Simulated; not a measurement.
Given this structure:

```xyz
6
Lattice="4.1627 0.0000 0.0000 -2.0814 3.6050 0.0000 0.0000 0.0000 9.7445" Properties=species:S:1:pos:R:3 pbc="T T T"
Sn    0.0000    2.4034    1.6241
S     0.0000    0.0000    0.0000
Sn    2.0814    3.6050    4.8723
S     2.0814    1.2017    3.2482
Sn    2.0814    1.2017    8.1204
S     0.0000    2.4034    6.4963
```

Q: Before looking at a picture, describe the arrangement of atoms.

A: Formula: SnS. The lattice is rhombohedral (trigonal R) and the space group R-3m (No. 166). Atoms per cell: 6 (3 Sn, 3 S). Around each Sn lie six S in an octahedral arrangement at 2.90 Å. Around each S lie six Sn in an octahedral arrangement at 2.90 Å. The bonds build a three-dimensional framework.

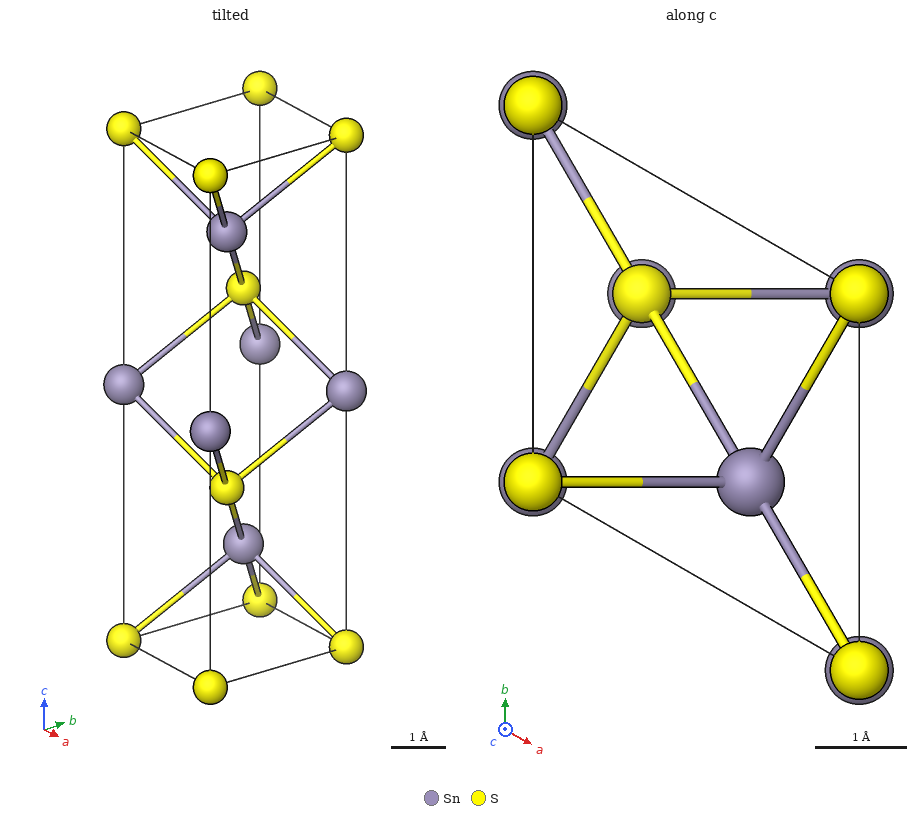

Crystal structure, ball-and-stick style, seen slightly off an axis and along the c axis. The frame is the conventional unit cell; atoms at its boundary are shown with their periodic copies.

Provenance: a structure as deposited in the Crystallography Open Database. The cell was then strained or its atoms displaced on purpose. The program was used for an electronic-structure calculation on it.

Run time: the run behind this (2 atoms in its input) needed 4.6 s (wall time) on one thread of Intel Xeon Platinum 8488C (Sapphire Rapids), with a peak memory of 0.45 GiB. Launch command: `dft run input.yaml --threads 1 --pin off --max-ram 3072MiB --backend cpu --events-out ev --progress --plain --runs-dir out`. The host was shared with other jobs. The program was a development build.
